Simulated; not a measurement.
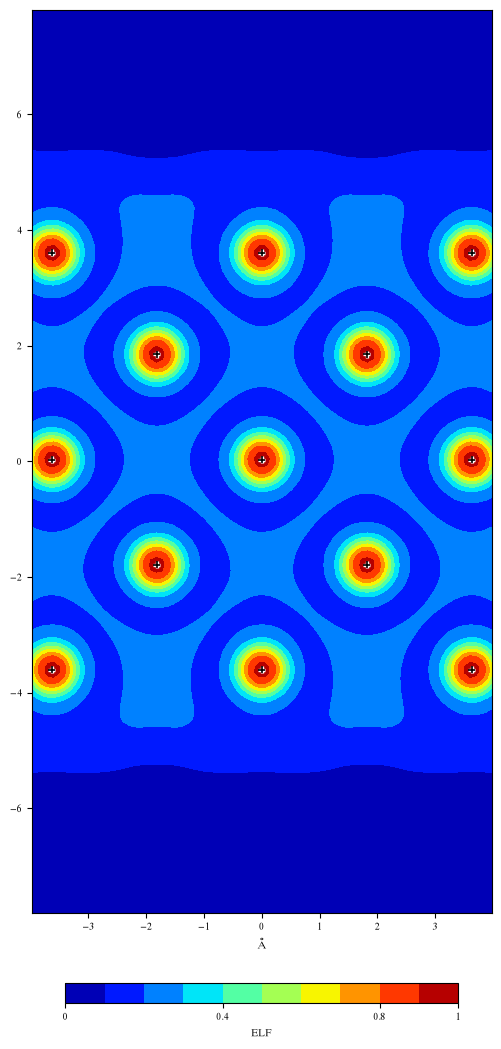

The electron localisation function on a plane through atoms (crosses mark nuclei in the plane).

These are results of an electronic-structure code, DFT PBE, scalar-relativistic, plane waves, PAW, not measurements.

Candidates:
A. InCo$_{6}$Sn$_{3}$S$_{4}$, a = 5.39 Å, b = 5.39 Å, c = 7.62 Å, α = 90.00°, β = 90.10°, γ = 90.00°. Space group P2/m; a generated structure, not necessarily the stable one; spin-polarised.
B. Cu$_{20}$CO (slab), a = 5.13 Å, b = 5.13 Å, c = 27.41 Å, α = 90.00°, β = 90.00°, γ = 90.00°. Computed without spin polarisation.
C. Cu (slab), a = 5.13 Å, b = 5.13 Å, c = 24.26 Å, α = 90.00°, β = 90.00°, γ = 90.00°. Computed without spin polarisation.

Which system is this?

Answer. Candidate C: Cu on the (11̄0) plane of the calculation cell, a cut from vacuum to vacuum, which holds Cu. Cu–Cu (2.52 Å): the ELF is about 0.20 at the midpoint: no shared electron pair shows on this line. Cu–Cu (2.57 Å): the ELF is about 0.20 at the midpoint: no shared electron pair shows on this line.

Wall times: PBE relaxation (2 runs, 20 to 22 atoms), 2.8 to 9.6 min each on 4 threads of Intel Xeon Platinum 8259CL (Skylake/Cascade Lake); PBE cell relaxation (14 atoms), 8.7 min on 8 threads of Intel Xeon at 2.1 GHz (Emerald Rapids). This isn't a like-for-like benchmark. The hosts were shared, so the times are rough. The program was a development build.
